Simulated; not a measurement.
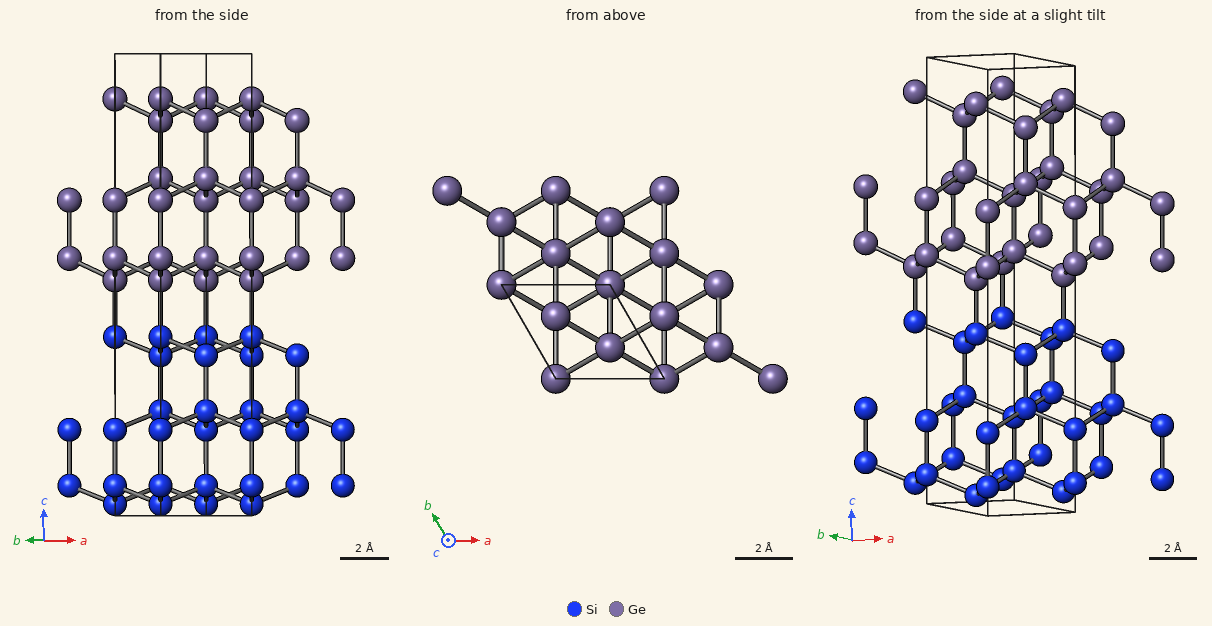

A ball-and-stick picture of a periodic stack of two materials, seen from the side, from above and from the side at a slight tilt; the box is the simulation cell in a reduced setting, and 2×2 cells are drawn in the plane (a layer on the cell's face shows at both ends).

Question: Describe the two parts of the stack.

Answer: Si (1 1 1) (Fd-3m, 6 atoms) and Ge (1 1 1) (Fd-3m, 6 atoms).

Question: Give the in-plane cell and the period of the stack.

Answer: The in-plane vectors are 3.87 and 3.87 Å long, those of Si, to which Ge is strained; the stack repeats after 19.6 Å.

The atoms and the stacking vector were relaxed with DFT PBE, scalar-relativistic, plane waves, PAW, the in-plane cell held. The two parents, named as they started, are listed structures, not always the stable forms, and thin layers can change their stacking on relaxation.

Timing: the PBE cell relaxation behind this (12 atoms in its input) took 7.6 min of wall time on one thread of Intel Xeon at 2.5 GHz (Skylake/Cascade Lake), with a peak memory of 0.89 GiB. The host was shared, and the program was a development build.
